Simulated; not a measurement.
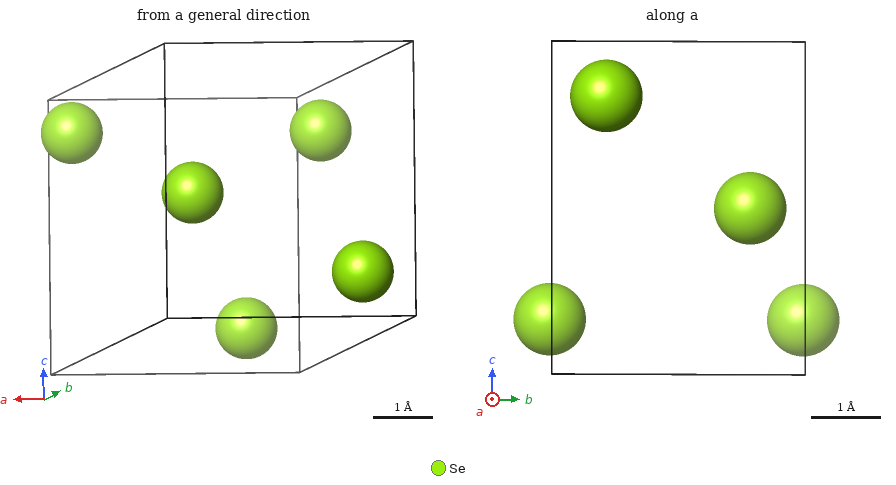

Ball-and-stick representation of a periodic structure, projected from a general direction and along the a axis. The unit cell is drawn as a box.

Unit-cell dimensions: a = 4.27 Å, b = 4.29 Å, c = 4.89 Å, α = 90.50°, β = 89.42°, γ = 119.93°.

Treated as bonds: Se–Se up to 2.78 Å (cut-off distances).

Count the atoms in the cell.

Answer. 3 (selenium), counting shared atoms by their share.

Does the bonding give isolated units, chains, sheets or a framework?

Answer. The bonds build Se chains along [001].

The model was built from a structure as deposited in the Crystallography Open Database. The cell was then strained or its atoms displaced on purpose. The program was used for an electronic-structure calculation on it.

At this level of theory the cell isn't at rest (compressed, at 8 GPa and force components up to 2.2 eV/Å), so its distances can differ from those at equilibrium, the more so the softer the solid.

Time and hardware: the PBEsol single point behind this (3 atoms in its input) needed 22 s (wall time) on one thread (processor not recorded). The program was a development build.
